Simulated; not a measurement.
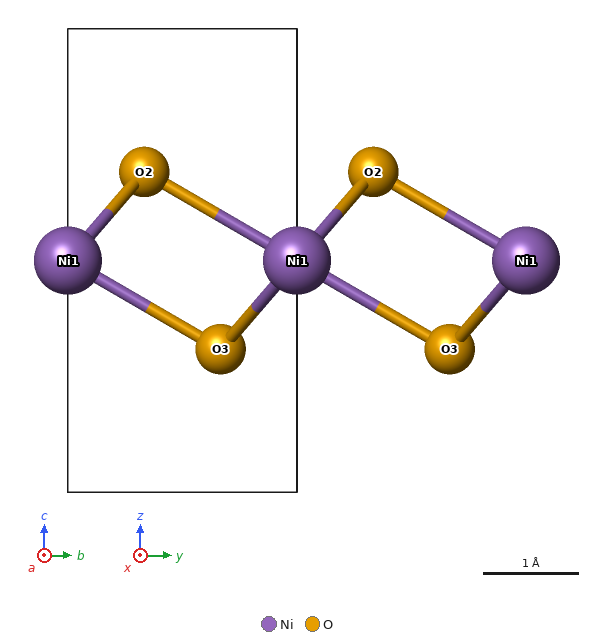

Energy scan for a crystal of NiO₂ (P-3m1), in which the cell is strained in shear in the yz plane, with the atoms kept at their fractional coordinates. x, y and z are the Cartesian axes of the input. The picture shows the reference cell. Style: ball-and-stick. Shown: the cell of the calculation, repeated 2 × 2 × 1 with one cell outlined, along the a axis.

Level of theory: DFT PBEsol, scalar-relativistic, plane waves, PAW. Settings: plane-wave cutoff 420 eV; k-point mesh 12 × 12 × 6; occupations gaussian; smearing width 0.05 eV; no spin polarisation. Energies (free energies at the smearing named) are counted from the relaxed crystal.

Input
```yaml
crystal:
  lattice:
    - [2.784525755, 0.0, 0.0]
    - [-1.3922628775, 2.4114700413, 0.0]
    - [0.0, 0.0, 4.8789139732]
  atoms:
    - { symbol: Ni, position: [0.0, 0.0, 0.5] }
    - { symbol: O, position: [0.6666666667, 0.3333333333, 0.6912080179] }
    - { symbol: O, position: [0.3333333333, 0.6666666667, 0.3087919821] }
basis:
  ecutwfc: 420
kpoints:
  mp_grid: { grid: [12, 12, 6] }
hamiltonian:
  xc: pbesol
scf:
  occupations: { method: gaussian, width: 0.05 }
output:
  forces: true
  stress: true
  eigenvalues: true
  write_density: true
  write_potential: true
  elf: true
  volumetric_format: npy
```

Launched with:
```bash
dft run input.yaml --threads 1 --pin off --max-ram 2560MiB --backend cpu --events-out ev --progress --plain --runs-dir out
```

Predict the energy profile (the strain: −0.0200, −0.0150, −0.0100, −0.0050, 0.0000, 0.0050, 0.0100, 0.0150, 0.0175, 0.0200).

Answer.
| engineering shear strain | energy change (meV/atom) |
| --- | --- |
| −0.0200 | 1.66 |
| −0.0150 | 0.93 |
| −0.0100 | 0.41 |
| −0.0050 | 0.09 |
| 0.0000 | 0.00 |
| 0.0050 | 0.09 |
| 0.0100 | 0.42 |
| 0.0150 | 0.95 |
| 0.0175 | 1.29 |
| 0.0200 | 1.69 |

Of the computed points the lowest is at the strain 0.00, 0.00 meV/atom. The curvature at zero strain, (1/V) d²E/dε², is about 120 GPa; it is C₄₄ with clamped ions. The distortion takes the space group from P-3m1 to C2/m. At the strain −0.02 the cell of the drawing goes α 90.0° → 91.0°.

Cost: 10 of the runs behind this (PBEsol single point; inputs of 3 atoms) took 3 to 6 s of wall time each (median 4.4 s), on one thread of Intel Xeon 6975P-C (Granite Rapids). The hosts were shared with other jobs. The program was a development build.
